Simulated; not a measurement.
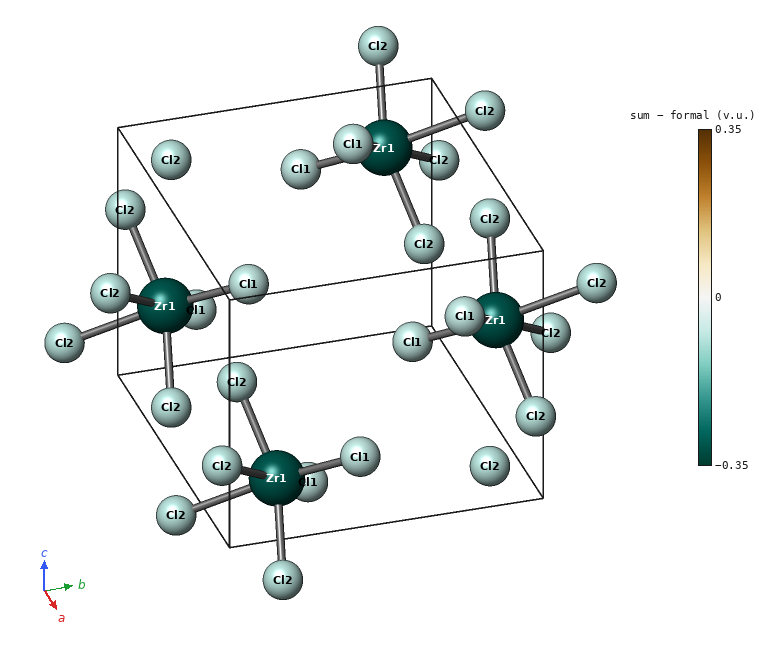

Atoms of ZrCl4 (P2/c, No. 13) coloured by their computed bond-valence sum less the size of their formal valence (view from a free direction).

Bond valence s = exp((R0 − d)/b), R0 fitted to published crystal structures with b = 0.37 Å; R0 in Å: Zr4+–Cl 2.304.

Origin of the cell: the geometry relaxed with DFT PBE, scalar-relativistic, plane waves, PAW.

```xyz
10
Lattice="6.9781 0.0000 0.0000 0.0000 8.2127 0.0000 -1.9027 0.0000 6.0635" Properties=species:S:1:pos:R:3 pbc="T T T"
Zr   -1.4270    6.9735    4.5476
Zr   -0.4757    1.2392    1.5159
Cl    5.2765    2.7379    0.2163
Cl    0.4961    7.4170    2.9934
Cl    4.5793    0.7957    3.0701
Cl   -0.2012    5.4748    5.8473
Cl    5.5307    7.4170    0.0383
Cl    4.3251    5.4748    3.2480
Cl    0.7502    2.7379    2.8155
Cl   -0.4553    0.7957    6.0252
```

Site labels: Zr1 at 0.000, 0.849, 0.750; Cl1 at 0.766, 0.333, 0.036; Cl2 at 0.206, 0.903, 0.494.

> Which site departs most from its formal valence?

Zr1, whose sum is 3.69 against 4: it is underbonded, its bonds being long for the ion.

> Give the sums of all sites.

```json
{"site": "Zr1", "x, y, z": "0.000, 0.849, 0.750", "formal valence": "+4", "bond-valence sum": "3.69", "difference": "-0.31"}
{"site": "Cl1", "x, y, z": "0.766, 0.333, 0.036", "formal valence": "−1", "bond-valence sum": "0.93", "difference": "-0.07"}
{"site": "Cl2", "x, y, z": "0.206, 0.903, 0.494", "formal valence": "−1", "bond-valence sum": "0.92", "difference": "-0.08"}
```

> Is the structure strained by this measure?

The global instability index (root mean square of the differences over all atoms) is 0.15 v.u.: moderate strain, common in real structures. Cells relaxed with PBE tend to have slightly long bonds, which lowers the sums.

The PBE cell relaxation behind this (10 atoms in its input) took 37 s (wall time) on one thread of Intel Xeon 6975P-C (Granite Rapids), with a peak memory of 0.8 GiB. Launch command: `dft run input.yaml --threads 1 --pin off --max-ram 2560MiB --backend cpu --events-out ev --progress --plain --runs-dir out`. The host was shared with other jobs. The program was a development build.
